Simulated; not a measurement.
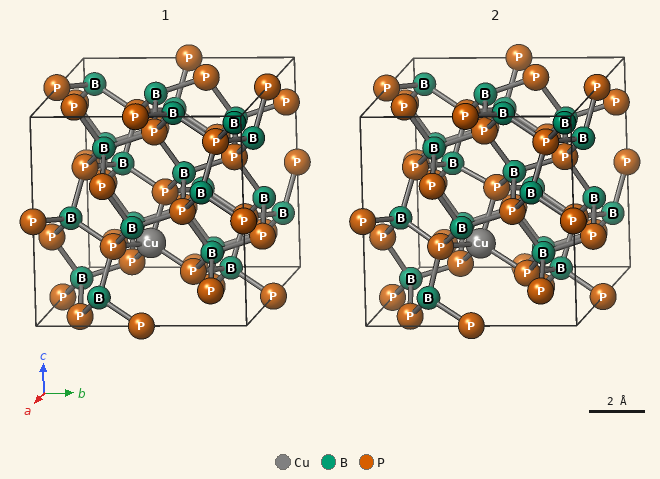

Two geometries of a defect cell of composition CuB23P24, drawn at one scale. One is the start of a relaxation, the other its converged end. Style: ball-and-stick. Shown: the cell of the calculation (origin shifted), slightly off an axis.

The calculation used DFT PBE, scalar-relativistic, plane waves, PAW. (plane-wave cutoff 420 eV; k-point mesh 2 × 2 × 2; occupations gaussian; smearing width 0.01 eV; mesh shifted by (0.5, 0.5, 0.5); collinear spin; atoms relaxed in a fixed cell; force threshold 0.025 eV/Å; at most 45 steps)

Question: Which geometry has the lower energy?

Answer: Structure 2 is the relaxed one. Case: Cu on a B site (b), charge +0, atoms relaxed at the host's cell. The largest moves, 0.18 Å, are those of P atoms. By element the largest moves are P 0.18 Å, B 0.06 Å, Cu 0.04 Å. The cell doesn't change. Among the contacts that change: Cu–P 1.964 → 2.151 Å, Cu–P 1.986 → 2.116 Å, B–P 1.986 → 1.934 Å, B–P 1.964 → 1.989 Å. Among the angles between lasting bonds that change: Cu–P–B 109.1° → 103.1°, B–P–B 109.9° → 115.0°, P–B–P 109.1° → 104.0°. After 4 geometry steps the energy has fallen by 1.448 eV per cell of the calculation. The largest force component goes from 3.9 to 0.0085 eV/Å.

Limits of the set-up: the k-point mesh may be coarse for a cell with partly filled bands; the periodic images lie only 8.3 Å apart, so the values are limited by the cell's size.

Time and hardware: the PBE relaxation behind this (48 atoms in its input) took 38 s on 4 threads (processor not recorded). Launch command: `dft run input.yaml --threads 4 --pin off --max-ram 6144MiB --backend cpu --events-out ev --progress --plain --runs-dir out`. The program was a development build.
